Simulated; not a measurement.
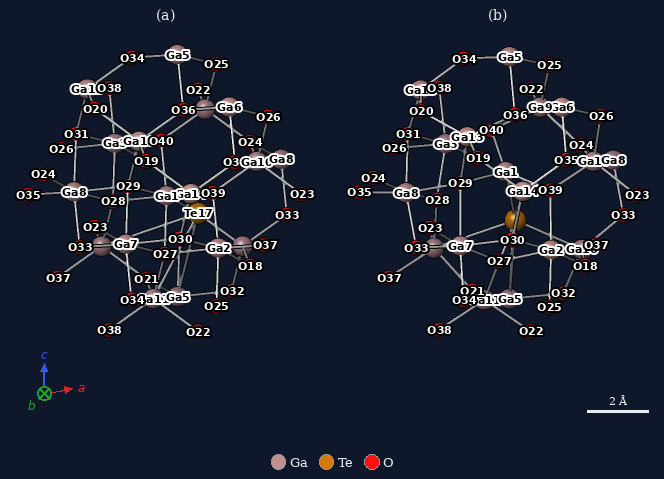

The structure of a defect cell of composition Ga16TeO23 before (left) and after (right) a relaxation, at one scale.

The picture is a ball-and-stick view of the atoms within 5.0 Å of the atom that moves most (axes of the cell of the calculation (origin shifted)), seen along the b axis.

Theory: DFT PBEsol, scalar-relativistic, plane waves, PAW. Settings: plane-wave cutoff 420 eV; k-point mesh 2 × 2 × 2; occupations gaussian; smearing width 0.02 eV; mesh shifted by (0.5, 0.5, 0.5); no spin polarisation; atoms relaxed in a fixed cell; force threshold 0.03 eV/Å; at most 40 steps.

Q: What changed between the two?

A: The largest move is that of a Ga atom, 1.00 Å roughly along [1 −3 2]. By element the largest moves are Ga 1.00 Å, Te 0.59 Å, O 0.44 Å. The cell doesn't change. Among the contacts that change: Ga–O 2.076 → 3.020 Å, Ga–Te 1.842 → 2.422 Å, Ga–Te 1.943 → 2.470 Å, Ga–Te 3.430 → 2.980 Å. Bonds break, among them: Ga–O (2.08 → 3.02 Å). Among the angles between lasting bonds that change: Te–Ga–O 169.7° → 112.6°, O–Ga–O 103.0° → 139.7°, Ga–Te–Ga 111.6° → 89.6°. Over 9 geometry steps the energy falls by 12.933 eV per cell of the calculation. Largest force component: 19 eV/Å at the start, 0.021 eV/Å at the end.

Limits of the set-up: the periodic images lie only 7.5 Å apart, so the values are limited by the cell's size.

Cost: the PBEsol relaxation behind this (40 atoms in its input) took 78 s of wall time on 8 threads of AMD EPYC 9B14 (Zen 4), with a peak memory of 2.2 GiB. Launch command: `dft run input.yaml --threads 8 --pin off --max-ram 16384MiB --backend cpu --events-out ev --progress --plain --runs-dir out`. The host was shared, and the program was a development build.
